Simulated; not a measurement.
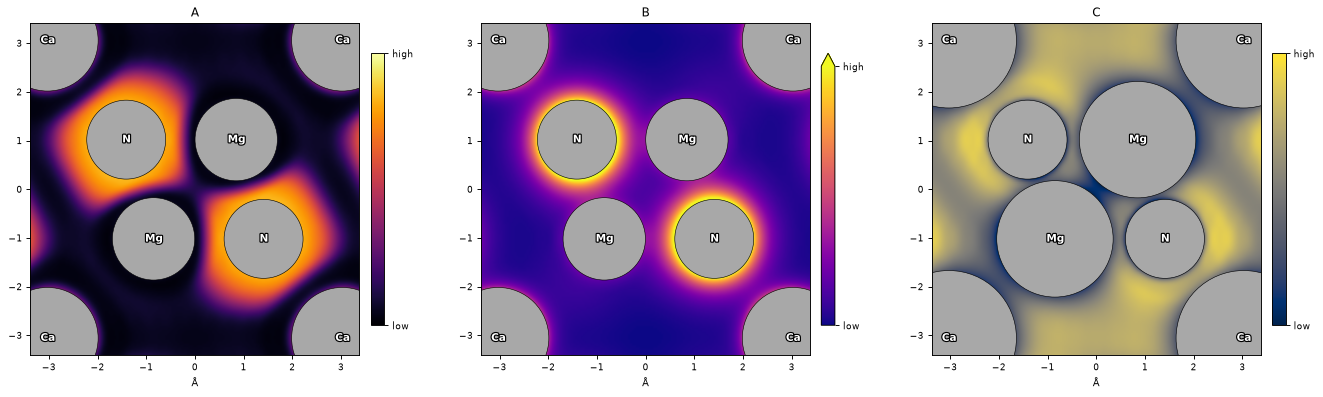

CaMg2N2: 3 fields on the (110) plane of the conventional cell, with unlabelled colour scales. Grey discs cover the atomic cores.

Space group P-3m1; a cell that goes back to a database of computed crystals (as listed there, or changed since), not necessarily the ambient phase.

All numbers below come from DFT r2SCAN, scalar-relativistic, plane waves, PAW.

**Which field does each panel show? The fields are: electron localisation function, electrostatic potential energy of an electron and valence pseudo-density.**

Panel A: electron localisation function. Panel B: valence pseudo-density. Panel C: electrostatic potential energy of an electron (low next to the atoms, rising into the space between them). From the grid: Mg–N (2.11 Å): the density is about 0.4 e/Å³ at the midpoint; the ELF peaks at about 0.85 in the valence shell of N, 0.7 Å from its nucleus, and falls to about 0.05 next to Mg: a closed-shell, largely ionic contact. Ca–N (2.60 Å): ρ at the midpoint is about 0.2 e/Å³; the ELF peaks at about 0.85 in the valence shell of N, 0.7 Å from its nucleus, and is about 0.10 at the midpoint: an ionic contact with no shared pair.

The r2SCAN single point behind this (5 atoms in its input) took 1.7 min on one thread of Arm Neoverse N1. Command: `dft run input.yaml --threads 1 --pin off --max-ram 2560MiB --backend cpu --events-out ev --progress --plain --runs-dir out`. The host was shared, so the time is rough. The program was a development build.
